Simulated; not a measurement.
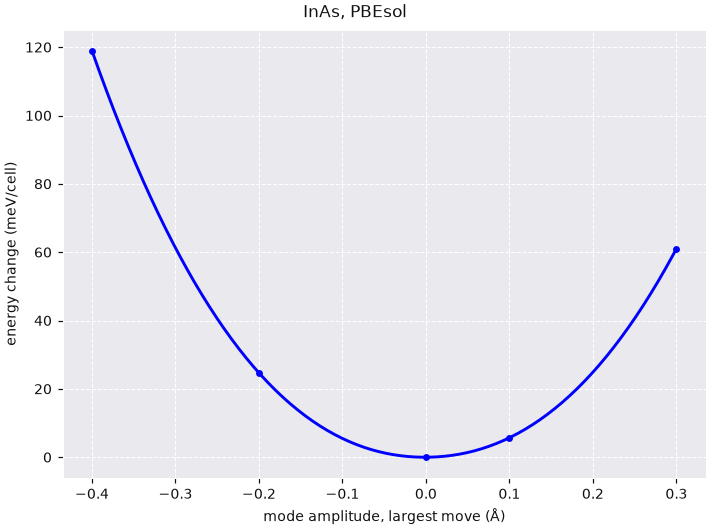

The picture above shows the energy change against mode amplitude for InAs, space group Fm-3m (No. 225).

Starting cell:
```
CELL_PARAMETERS angstrom
0.00000 -2.82646 -2.82646
0.00000 2.82646 -2.82646
5.65293 0.00000 0.00000
ATOMIC_POSITIONS crystal
In 0.50000 0.50000 0.00000
In 0.00000 0.00000 0.50000
As 0.50000 0.50000 0.50000
As 0.00000 0.00000 0.00000
```

Displacement pattern for amplitude 1 (x, y, z for each atom, in the order of the cell):
| atom | x | y | z |
| --- | --- | --- | --- |
| In1 | 0.00 | 1.00 | 0.00 |
| In2 | 0.00 | −1.00 | 0.00 |
| As3 | 0.00 | −0.87 | 0.00 |
| As4 | 0.00 | 0.87 | 0.00 |

Calculation: a normal mode of the cell frozen into a crystal at growing amplitude, by plane-wave density functional theory with PAW datasets, free energies less that of the undisturbed cell, pressure positive in compression; scalar-relativistic. Level: PBEsol, no spin polarisation.

- wave cutoff: 420 eV
- k mesh: 16×16×12
- occupations: Gaussian
- smearing width: 0.15 eV
- k shift: (0, 0, 0) (mesh steps)
- start: relaxed

From this curve and the settings, what does the calculation give for the force along the mode and pressure at the same points?

The force along the mode falls from 0.70 eV/Å at mode amplitude −0.4 Å to −0.47 eV/Å at 0.3 Å, and changes sign near 0.0 Å. The pressure goes from −0.620 GPa at mode amplitude −0.4 Å to −0.417 GPa at 0.3 Å, not monotonically, with a high of 0.004 GPa at 0.0 Å.

| mode amplitude, largest move (Å) | force along the mode (eV/Å) | pressure (GPa) |
| --- | --- | --- |
| −0.4 | 0.70 | −0.620 |
| −0.2 | 0.27 | −0.211 |
| 0.0 | 0.00 | 0.004 |
| 0.1 | −0.12 | −0.054 |
| 0.3 | −0.47 | −0.417 |

Timing: 5 of the runs behind this (PBEsol single point; inputs of 4 atoms) took 84 s to 3 min of wall time each (median 2.4 min), on 2 threads of Intel Xeon at 2.5 GHz (Skylake/Cascade Lake). Launch command: `dft run input.yaml --threads 2 --pin off --max-ram 5120MiB --backend cpu --events-out ev --progress --plain --runs-dir out`. The hosts were shared, so the times are rough. The program was a development build.
